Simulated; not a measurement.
# Run report: Ge4Sb16Te27H, single-point calculation (part 1 of 2)

The run: single-point calculation of Ge4Sb16Te27H (defect cell, 48 atoms in the cell). Method and program: DFT PBE, scalar-relativistic, plane waves, PAW, spin-polarised.

The structure derives from a Materials Project entry.

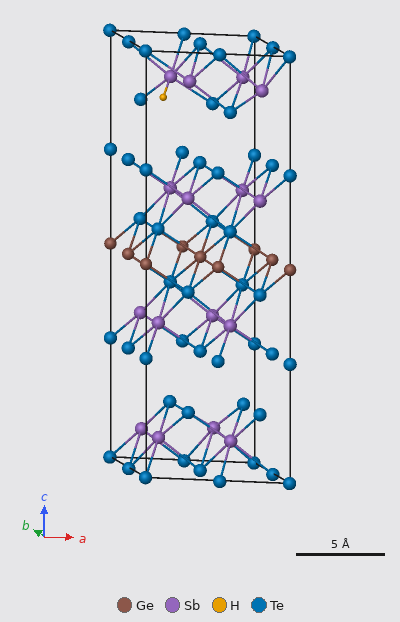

The structure as given in the input (ball-and-stick view of the cell of the calculation, seen slightly off an axis). An atom can appear more than once, as a periodic image.

## Input
```yaml
crystal:
  lattice:
    - [8.578601, 0.0, 0.0]
    - [-4.2893, 7.429286, 0.0]
    - [0.0, 0.0, 24.637778]
  atoms:
    - { symbol: Ge, position: [-0.0017858097, 0.0019146761, 0.5001109737] }
    - { symbol: Ge, position: [-0.0020558074, 0.5019318564, 0.4998041685] }
    - { symbol: Ge, position: [0.4989049141, 0.0023389859, 0.5001015821] }
    - { symbol: Ge, position: [0.4986483188, 0.5020559037, 0.499833248] }
    - { symbol: Sb, position: [0.3354164374, 0.1403356125, 0.9262454815], spin: 0.2 }
    - { symbol: Sb, position: [0.3283673161, 0.6479107305, 0.9129866376], spin: 0.2 }
    - { symbol: Sb, position: [0.8403935014, 0.1517266128, 0.9105000905], spin: 0.2 }
    - { symbol: Sb, position: [0.8303510428, 0.6481402829, 0.9179720795] }
    - { symbol: Sb, position: [0.1662936961, 0.3355197612, 0.3486272481] }
    - { symbol: Sb, position: [0.1656139148, 0.8357382771, 0.3484824024] }
    - { symbol: Sb, position: [0.6654784168, 0.335489425, 0.3483575526] }
    - { symbol: Sb, position: [0.6656768811, 0.8358219238, 0.3483473987] }
    - { symbol: Sb, position: [0.1648799095, 0.3249494742, 0.080374525] }
    - { symbol: Sb, position: [0.171192906, 0.829190663, 0.076674079] }
    - { symbol: Sb, position: [0.6673052229, 0.330537385, 0.0786378924] }
    - { symbol: Sb, position: [0.6696845929, 0.8209056539, 0.0863235293] }
    - { symbol: Sb, position: [0.3305607803, 0.1671961, 0.6510051526] }
    - { symbol: Sb, position: [0.3305035444, 0.6671301933, 0.6512013463] }
    - { symbol: Sb, position: [0.831151164, 0.1676286014, 0.6511911813] }
    - { symbol: Sb, position: [0.8311453743, 0.6678948478, 0.6523011199] }
    - { symbol: H, position: [0.2287500048, 0.451064118, 0.8725024002], spin: 0.2 }
    - { symbol: Te, position: [0.1646209533, 0.8232793739, 0.8487221858] }
    - { symbol: Te, position: [0.6609556369, 0.3158879642, 0.8495186799] }
    - { symbol: Te, position: [0.6631518178, 0.8211679649, 0.8457879835] }
    - { symbol: Te, position: [0.3312835464, 0.1629555787, 0.1489451601] }
    - { symbol: Te, position: [0.3259303019, 0.6613024077, 0.1504992214] }
    - { symbol: Te, position: [0.8300706033, 0.1650096865, 0.1506728831] }
    - { symbol: Te, position: [0.8387522694, 0.6641093053, 0.1512175834] }
    - { symbol: Te, position: [-0.00117183, 0.0034883103, 0.7208469435] }
    - { symbol: Te, position: [-0.0017279506, 0.5003632625, 0.7209938653] }
    - { symbol: Te, position: [0.4970082965, 0.0006425724, 0.7205274019] }
    - { symbol: Te, position: [0.4947223737, 0.4994132683, 0.7207491241] }
    - { symbol: Te, position: [0.331436527, 0.1687609355, 0.4309188419] }
    - { symbol: Te, position: [0.3314925464, 0.6692004249, 0.4308500496] }
    - { symbol: Te, position: [0.8309157602, 0.1687288314, 0.4308477971] }
    - { symbol: Te, position: [0.8309640158, 0.6687070493, 0.4308234204] }
    - { symbol: Te, position: [0.1638725795, 0.3346765558, 0.5687431004] }
    - { symbol: Te, position: [0.1630228147, 0.8342216099, 0.5689359447] }
    - { symbol: Te, position: [0.6648523746, 0.3359357991, 0.5689026051] }
    - { symbol: Te, position: [0.6645863086, 0.834715795, 0.5689884554] }
    - { symbol: Te, position: [-0.008455732, -0.0101325184, 7.10473e-05] }
    - { symbol: Te, position: [-0.0002065582, 0.4928296537, -0.0028795183] }
    - { symbol: Te, position: [0.5113214531, 0.0060435366, -0.0024398077] }
    - { symbol: Te, position: [0.4961038737, 0.4959634704, -0.0006589073] }
    - { symbol: Te, position: [-0.0014543878, 0.0027882776, 0.2788483313] }
    - { symbol: Te, position: [-0.0015081205, 0.5021642266, 0.2791475156] }
    - { symbol: Te, position: [0.4980370027, 0.002098024, 0.2787946235] }
    - { symbol: Te, position: [0.4980978375, 0.5023806344, 0.2788052279] }
magnetization:
  spin_polarized: true
basis:
  ecutwfc: 420
  fft_grid_basis: typed
kpoints:
  mp_grid: { grid: [3, 3, 1] }
hamiltonian:
  xc: pbe
  pseudopotentials: { kind: paw }
scf:
  occupations: { method: gaussian, width: 0.05 }
output:
  forces: true
  stress: false
  eigenvalues: true
  bader: true
  write_density: true
  volumetric_format: npy
  populations: true
```

Launched with:
```bash
dft run input.yaml --threads 8 --pin off --max-ram 16384MiB --backend cpu --events-out ev --progress --plain --runs-dir out
```

## Output
```
Engine: dft, aarch64-unknown-linux-gnu
Pseudopotentials: kind: paw
Pseudopotential: Ge, paw, valence charge 14, recommended cutoff 420 eV (normal), Ge.paw
Pseudopotential: Sb, paw, valence charge 15, recommended cutoff 420 eV (normal), Sb.paw
Pseudopotential: H, paw, valence charge 1, recommended cutoff 420 eV (normal), H.paw
Pseudopotential: Te, paw, valence charge 16, recommended cutoff 420 eV (normal), Te.paw
Functional definition: PBE
  parameter kappa = 0.804
  parameter beta = 0.06672455060314922
  exchange = pbe_x(kappa = kappa, mu = beta*pi^2/3)
  correlation = pbe_c(beta = beta)
Crystal: 48 atoms, lattice volume = 1570.237 Å³
Basis set: ecut = 420 eV, 30713 PW (Γ), exchange–correlation on 120×120×360 points (8 copies of the dense FFT grid, shifted against one another)
Bands: 438, of which v1, the nominal top of the filled ones, is band 365 counted from 1 (364 counted from 0)
Symmetry: 1 space group operations
Space group: P1 (ITA 1), of the structure as read, at distance tolerance 1.2e-4 Å
Magnetic group: BNS 1.1 (UNI 1), of the structure as read, at distance tolerance 1.2e-4 Å
k-points: 5 of 9 (time reversal used)
Non-local potential: Ge, projectors of the file, l = 0: 2, l = 1: 2, l = 2: 3, l = 3: 1
Non-local potential: Sb, projectors of the file, l = 0: 2, l = 1: 2, l = 2: 2, l = 3: 2
Non-local potential: H, projectors of the file, l = 0: 2, l = 1: 1
Non-local potential: Te, projectors of the file, l = 0: 2, l = 1: 2, l = 2: 2, l = 3: 2
PAW form: soft (Blöchl's): semilocal exchange-correlation on the pseudo side does not see the compensation charge
PAW one-centre angular grid: Ge, 590 points (default); XC on 64 Gauss nodes
PAW one-centre angular grid: Sb, 590 points (default); XC on 64 Gauss nodes
PAW one-centre angular grid: H, 110 points (default); XC on 64 Gauss nodes
PAW one-centre angular grid: Te, 590 points (default); XC on 64 Gauss nodes
Initial density: superposition of atomic densities (chi_scale 0.1, normalization cell)
Starting moments: Σ|m| = 0.8 μB on 4 of 48 sites
Initial wavefunctions: pseudopotential atomic-orbital guess
Functional: x = pbe(κ = 0.804, μ = 0.2195149727645171), c = pbe(β = 0.06672455060314922)
iter 1 solved again at ethr=1.14e-3 eV; its pass at ethr=3.10e-3 eV (dr2=8.31e0 eV) is discarded
SCF iter   1: F=—  HF=-309412.238293 eV  |F-HF|=—  |Δ(HF+E_count)|=         —  Δρ=8.86e-3 (↑8.63e-3 ↓8.86e-3)  dr2=8.37e0  dr2_m=1.01e-1  M=0.288 μB ∫|m|=0.328 μB  β_m=0.30  ethr=1.14e-3  ⟨swp⟩=3.7  Hψ=21605  notcnv=0  defer=2
preconditioner: auto → Kerker (q_TF=auto, 2.401 Å⁻¹)  [metal: Δε(μ)=0.012 eV  Ē_g=8.150 eV  σ=0.050 eV  W_gap=0.13  n_scr=372 (ndim 8)  ℏωp=15.1 eV  f_vac=0.034  D(μ)=16.85/eV (n_scr^D=64)]
spin=Collinear: Kerker preconditioning applied to the charge; magnetization (m = ρ↑ − ρ↓) channel mixes plain (no charge-response kernel on spin).
SCF iter   2: F=—  HF=-309411.623445 eV  |F-HF|=—  |Δ(HF+E_count)|=   6.15e-1  Δρ=6.75e-3 (↑6.54e-3 ↓6.75e-3)  dr2=5.21e0  dr2_m=5.08e-2  M=0.343 μB ∫|m|=0.371 μB  β_m=0.30  ethr=1.14e-3  ⟨swp⟩=1.4  Hψ=4401  notcnv=0
SCF iter   3: F=—  HF=-309410.885485 eV  |F-HF|=—  |Δ(HF+E_count)|=   7.38e-1  Δρ=2.06e-3 (↑2.06e-3 ↓2.00e-3)  dr2=7.72e-1  dr2_m=2.61e-2  M=0.388 μB ∫|m|=0.411 μB  β_m=0.30  ethr=7.14e-4  ⟨swp⟩=4.5  Hψ=7390  notcnv=0  defer=3
SCF iter   4: F=—  HF=-309410.875031 eV  |F-HF|=—  |Δ(HF+E_count)|=   1.05e-2  Δρ=1.29e-3 (↑1.29e-3 ↓1.22e-3)  dr2=3.76e-1  dr2_m=1.34e-2  M=0.456 μB ∫|m|=0.475 μB  β_m=0.30  ethr=1.06e-4  ⟨swp⟩=1.1  Hψ=4908  notcnv=0  defer=25
SCF iter   5: F=—  HF=-309410.884424 eV  |F-HF|=—  |Δ(HF+E_count)|=   9.39e-3  Δρ=9.36e-4 (↑9.36e-4 ↓8.62e-4)  dr2=6.88e-2  dr2_m=7.14e-3  M=0.530 μB ∫|m|=0.548 μB  β_m=0.30  ethr=5.15e-5  ⟨swp⟩=2.0  Hψ=4452  notcnv=0  defer=25
SCF iter   6: F=—  HF=-309410.881619 eV  |F-HF|=—  |Δ(HF+E_count)|=   2.80e-3  Δρ=6.89e-4 (↑5.55e-4 ↓6.89e-4)  dr2=3.07e-2  dr2_m=4.18e-3  M=0.603 μB ∫|m|=0.621 μB  β_m=0.30  ethr=9.44e-6  ⟨swp⟩=2.0  Hψ=6931  notcnv=0  defer=25
SCF iter   7: F=—  HF=-309410.883724 eV  |F-HF|=—  |Δ(HF+E_count)|=   2.10e-3  Δρ=5.70e-4 (↑4.61e-4 ↓5.70e-4)  dr2=2.07e-2  dr2_m=2.72e-3  M=0.671 μB ∫|m|=0.692 μB  β_m=0.30  ethr=4.22e-6  ⟨swp⟩=1.7  Hψ=3887  notcnv=0  defer=25
SCF iter   8: F=—  HF=-309410.884280 eV  |F-HF|=—  |Δ(HF+E_count)|=   5.56e-4  Δρ=4.04e-4 (↑4.04e-4 ↓3.73e-4)  dr2=9.12e-3  dr2_m=1.94e-3  M=0.730 μB ∫|m|=0.754 μB  β_m=0.30  ethr=2.84e-6  ⟨swp⟩=2.0  Hψ=5237  notcnv=0  defer=25
SCF iter   9: F=—  HF=-309410.886429 eV  |F-HF|=—  |Δ(HF+E_count)|=   2.15e-3  Δρ=3.41e-4 (↑3.41e-4 ↓3.22e-4)  dr2=6.30e-3  dr2_m=1.47e-3  M=0.778 μB ∫|m|=0.806 μB  β_m=0.30  ethr=1.25e-6  ⟨swp⟩=2.0  Hψ=5234  notcnv=0  defer=25
SCF iter  10: F=—  HF=-309410.888289 eV  |F-HF|=—  |Δ(HF+E_count)|=   1.86e-3  Δρ=2.96e-4 (↑2.83e-4 ↓2.96e-4)  dr2=3.01e-3  dr2_m=1.12e-3  M=0.816 μB ∫|m|=0.848 μB  β_m=0.30  ethr=8.64e-7  ⟨swp⟩=2.0  Hψ=4654  notcnv=0  defer=25
SCF iter  11: F=—  HF=-309410.889434 eV  |F-HF|=—  |Δ(HF+E_count)|=   1.15e-3  Δρ=2.61e-4 (↑2.41e-4 ↓2.61e-4)  dr2=1.17e-3  dr2_m=8.55e-4  M=0.845 μB ∫|m|=0.883 μB  β_m=0.30  ethr=4.13e-7  ⟨swp⟩=2.0  Hψ=5238  notcnv=0  defer=25
Mixer restart at iter 11: flushing history
spin-set hold released at iteration 11 (site moments contracting): the magnetisation degrees of freedom join the quasi-Newton model from the next iteration; the mixer history was flushed
SCF iter  12: F=—  HF=-309410.890689 eV  |F-HF|=—  |Δ(HF+E_count)|=   1.25e-3  Δρ=2.24e-4 (↑2.11e-4 ↓2.24e-4)  dr2=9.90e-4  dr2_m=6.48e-4  M=0.869 μB ∫|m|=0.910 μB  β_m=0.53  ethr=1.60e-7  ⟨swp⟩=2.0  Hψ=5264  notcnv=0  defer=25
preconditioner: auto → Resta (q_TF=auto, 2.401 Å⁻¹)  ε∞=4.5  [insulator: Δε(μ)=0.077 eV  Ē_g=8.102 eV  σ=0.050 eV  W_gap=0.52  n_scr=372 (ndim 8)  ℏωp=15.1 eV  f_vac=0.042  D(μ)=4.95/eV (n_scr^D=4)  ε∞_Penn≈4.5]
spin=Collinear: Resta preconditioning applied to the charge; magnetization (m = ρ↑ − ρ↓) channel mixes plain (no charge-response kernel on spin).
SCF iter  13: F=—  HF=-309410.893718 eV  |F-HF|=—  |Δ(HF+E_count)|=   3.03e-3  Δρ=9.48e-5 (↑9.48e-5 ↓9.18e-5)  dr2=4.26e-4  dr2_m=1.11e-4  M=0.933 μB ∫|m|=0.995 μB  β_m=0.61  ethr=1.36e-7  ⟨swp⟩=3.0  Hψ=6205  notcnv=0  defer=25
SCF iter  14: F=—  HF=-309410.894245 eV  |F-HF|=—  |Δ(HF+E_count)|=   5.26e-4  Δρ=4.07e-5 (↑3.56e-5 ↓4.07e-5)  dr2=8.59e-4  dr2_m=1.07e-5  M=0.953 μB ∫|m|=1.026 μB  β_m=0.55  ethr=5.85e-8  ⟨swp⟩=3.0  Hψ=5600  notcnv=0  defer=25
SCF iter  15: F=—  HF=-309410.894208 eV  |F-HF|=—  |Δ(HF+E_count)|=   3.64e-5  Δρ=2.12e-5 (↑1.65e-5 ↓2.12e-5)  dr2=3.73e-5  dr2_m=3.13e-6  M=0.957 μB ∫|m|=1.033 μB  β_m=0.62  ethr=5.85e-8  ⟨swp⟩=2.0  Hψ=4704  notcnv=0  defer=25
SCF iter  16: F=—  HF=-309410.894286 eV  |F-HF|=—  |Δ(HF+E_count)|=   7.71e-5  Δρ=1.06e-5 (↑9.49e-6 ↓1.06e-5)  dr2=6.67e-5  dr2_m=5.62e-7  M=0.959 μB ∫|m|=1.036 μB  β_m=0.62  ethr=5.12e-9  ⟨swp⟩=2.0  Hψ=5908  notcnv=0  defer=646
SCF iter  17: F=—  HF=-309410.894286 eV  |F-HF|=—  |Δ(HF+E_count)|=   7.33e-7  Δρ=6.68e-6 (↑6.54e-6 ↓6.68e-6)  dr2=4.63e-5  dr2_m=1.84e-7  M=0.958 μB ∫|m|=1.036 μB  β_m=0.52  ethr=5.12e-9  ⟨swp⟩=2.0  Hψ=4287  notcnv=0  defer=646
SCF iter  18: F=—  HF=-309410.894285 eV  |F-HF|=—  |Δ(HF+E_count)|=   9.44e-7  Δρ=3.74e-6 (↑3.74e-6 ↓3.68e-6)  dr2=4.88e-6  dr2_m=9.41e-8  M=0.958 μB ∫|m|=1.036 μB  β_m=0.66  ethr=5.12e-9  ⟨swp⟩=2.0  Hψ=3990  notcnv=0  defer=646
SCF iter  19: F=—  HF=-309410.894286 eV  |F-HF|=—  |Δ(HF+E_count)|=   6.86e-7  Δρ=1.14e-6 (↑1.14e-6 ↓1.07e-6)  dr2=3.73e-7  dr2_m=4.84e-9  M=0.959 μB ∫|m|=1.037 μB  β_m=0.77  ethr=6.70e-10  ⟨swp⟩=2.0  Hψ=5105  notcnv=0  defer=646
SCF iter  20: F=-309410.894286 eV  HF=-309410.894286 eV  |F-HF|=6.75e-9  |Δ(HF+E_count)|=   1.14e-7  Δρ=3.98e-7 (↑3.98e-7 ↓3.95e-7)  dr2=3.70e-8  dr2_m=1.62e-10  M=0.959 μB ∫|m|=1.037 μB  ethr=1.37e-11  ⟨swp⟩=11.8  Hψ=22430  notcnv=0
SCF 1 converged in 20 iterations: F = -309410.894286 eV  dr2 = 3.70e-8
  greatest PAW one-centre occupation: 0.998 electrons in one spin orbital (limit 2), on the Ge atom at site 1 (counted from 0), in its partial waves of l = 2
```

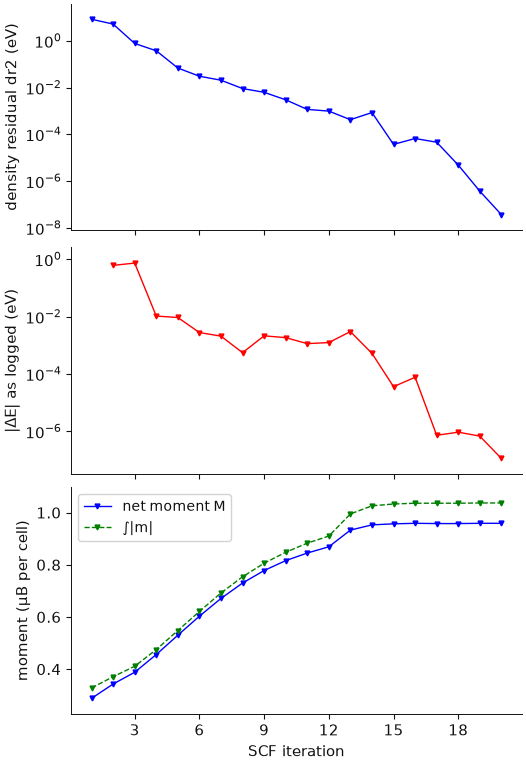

Convergence of the self-consistent field: density residual dr2, size of the energy change and magnetic moment against the SCF iteration. The residual comes down, with one marked jump up, by a factor of about 2, at step 14. The net moment goes from 0.3 to 1.0 μB per cell.

```
SCF converged after 20 iterations
Magnetization: 0.9590 μB (364.9795 up, 364.0205 down)
Absolute magnetization: 1.0433 μB (∫|ρ↑−ρ↓|, with the PAW one-centre terms)
Spin contamination: 0.0045 ħ² per cell (⟨S²⟩ above its minimum at these occupations)
Per-site moments (μB) at R_I (Å): [(0.0015568472795983248, 1.2355057870125365), (0.001157292257019374, 1.237191613691104), (0.0011386056818383284, 1.2371882321837009), (0.0014656058650239262, 1.2365492160820422), (0.01801204779138211, 1.1976682003511105), (0.003942955194217136, 0.7302177063513772), (0.19570286726334488, 1.2085298847156842), (0.004682739851419275, 1.2332431594451623), (0.0011059625711346262, 1.2399670804010332), (0.003743417909518883, 1.2407392358174294), (0.002745079722237327, 1.2394634226100851), (0.0025249141536065763, 1.2407693573296326), (0.009272543540177857, 1.2241558708481877), (0.030181587959565544, 1.2413823314367562), (0.014370931783611145, 1.2442624024153734), (0.01258638355940795, 1.1969619246435923), (0.0004573565989481391, 1.2399212218128046), (0.000829401971637754, 1.2387161366299817), (0.0003303603894582798, 1.2390450750773851), (0.0015661212812371208, 1.2406511273663476), (0.0038016011221215784, 0.7302177063513772), (-0.0017055594701748872, 1.2276097807627204), (-0.006812143235570926, 1.2221352615915284), (-0.003996914614035617, 1.2085298847156842), (0.02883345538397712, 1.2241558708481877), (0.02787320346082212, 1.2397842435489803), (0.030650812338005005, 1.2415503746235788), (0.018314831699402647, 1.1969619246435923), (0.00039048696373026774, 1.2390450750773851), (0.0005807976671425029, 1.2406511273663476), (0.0005538536531667969, 1.2412353831392298), (0.0010899521644428943, 1.2387161366299817), (0.0015639372006429808, 1.2384736558315417), (0.0013168226615119234, 1.239342012920242), (0.0010159804036892557, 1.2371882321837009), (0.002039599542588118, 1.2365492160820422), (0.0004105008513374368, 1.2355057870125365), (0.0006902350397181067, 1.235963747320433), (0.0006448929364391257, 1.2369125491600996), (0.0007961273132161536, 1.2382556102273579), (0.013329073253065118, 1.2958623976475088), (0.00970167525523184, 1.2799053574068142), (0.03803788696199979, 1.1976682003511105), (0.0062582282893470864, 1.3072686258801698), (0.0014399441186793574, 1.2407693573296326), (0.001539597858419037, 1.2394634226100851), (0.001230588949909056, 1.2407392358174294), (0.0006477296554658092, 1.2399670804010332)]
Free energy (F): -309410.894286 eV
Harris-Foulkes:  -309410.894286 eV  (|F-HF|=6.75e-9)
Internal energy: -309410.891630 eV  (E = F + TS)
E sigma→0 (E₀):  -309410.892958 eV
Entropy (-TS):   -0.002656 eV (-0.055 meV/atom)
Fermi energy:    8.572021 eV
--- Per-component energies (eV) ---
  E_band       = -10927.941837
  E_kinetic    = 8604.350271
  E_local      = -79877.965386  (includes V_loc(G=0)·N_el)
  E_nonlocal   = -942.775960
  E_hartree    = 42615.919427
  E_xc         = -5870.138944
  E_vxc        = -4602.524565  (∫ρ·V_xc dr)
  E_paw        = -207123.673535  (= ΣΔE_a)
  E_vpaw       = -19340.853002  (= ΣTr[D̂ρ^β])
  E_aug_tail   = -0.004782  (compensation charges beyond the density's cutoff)
  E_ewald      = -66816.602722
  E_smearing   = -0.002656  (= −TS)
  E_closure    = 0.000000  (closes the sum)
  Σ components = -309410.894286   (vs F -309410.894286, Δ=0.00e0)
--- Forces (eV/Å), atoms counted from 1 ---
  atom   1  Ge     0.00578523    -0.00359628    -0.00551715
  atom   2  Ge     0.00823321    -0.00231855     0.00169445
  atom   3  Ge     0.00255055    -0.00728850     0.00542845
  atom   4  Ge    -0.00056966    -0.00477551     0.00124499
  atom   5  Sb     0.00562368     0.01005288    -0.00550171
  atom   6  Sb    -0.00334549     0.00976763    -0.04829057
  atom   7  Sb    -0.02876084    -0.00360544    -0.01031497
  atom   8  Sb    -0.00683069     0.01956991     0.00892604
  atom   9  Sb    -0.00634509    -0.00202836    -0.00066342
  atom  10  Sb    -0.00388884    -0.00160426     0.00108389
  atom  11  Sb    -0.00612596    -0.00250957     0.00776405
  atom  12  Sb    -0.00240678    -0.00636659    -0.00136621
  atom  13  Sb     0.00856821     0.00342101     0.00088110
  atom  14  Sb    -0.00068566     0.00309446    -0.00089233
  atom  15  Sb     0.01076182    -0.00069322    -0.02378198
  atom  16  Sb    -0.00056540     0.02216623    -0.01735275
  atom  17  Sb     0.00358598     0.01207735     0.00044893
  atom  18  Sb    -0.00332548     0.00172351     0.00435306
  atom  19  Sb    -0.00331393     0.01317042    -0.00167693
  atom  20  Sb     0.00312156    -0.00381971    -0.00151146
  atom  21  H      0.00898435     0.02456517    -0.00185383
  atom  22  Te     0.00760232    -0.00635176     0.00602029
  atom  23  Te     0.01279143    -0.01514984     0.00995471
  atom  24  Te    -0.00506085     0.00230761     0.01167729
  atom  25  Te    -0.01229997    -0.00406887     0.00799648
  atom  26  Te     0.00723789    -0.00134066     0.00338050
  atom  27  Te    -0.00159342    -0.01082274     0.00640723
  atom  28  Te    -0.00052845     0.00215120     0.00881572
  atom  29  Te     0.00081989    -0.00123136     0.01066725
  atom  30  Te    -0.00111209    -0.00505326    -0.00266385
  atom  31  Te    -0.00187698     0.00362611     0.00613204
  atom  32  Te     0.00477498    -0.00702796     0.00189479
  atom  33  Te    -0.00355025    -0.00067725    -0.00149962
  atom  34  Te    -0.00238379    -0.00198763    -0.00304161
  atom  35  Te     0.00006298    -0.00021302    -0.00356376
  atom  36  Te    -0.00150124     0.00033721    -0.00524150
  atom  37  Te    -0.00057964     0.00437440    -0.00135889
  atom  38  Te     0.00368340    -0.00127446    -0.00445296
  atom  39  Te    -0.00048831    -0.00009470     0.00544118
  atom  40  Te    -0.00274884    -0.00148654    -0.00453761
  atom  41  Te     0.00827504    -0.00940643     0.00582736
  atom  42  Te    -0.02187050    -0.00943912     0.02121774
  atom  43  Te    -0.00710807    -0.01289526     0.00307427
  atom  44  Te     0.01791619    -0.01066073     0.01310309
  atom  45  Te     0.00232450     0.00152166     0.00125827
  atom  46  Te     0.00246708     0.00134623    -0.00516783
  atom  47  Te     0.00043295     0.00165876    -0.00312863
  atom  48  Te     0.00326392     0.00085412    -0.00129606
  max |Σ_I F_I| component: 1.76e-5 eV/Å
--- Band table (eV; the first three rows and the last of 10) ---
```

The run behind this (48 atoms in its input) took 13 min of wall time on 8 threads of Arm Neoverse N1, with a peak memory of 11 GiB. The host was shared with other jobs. The program was a development build.
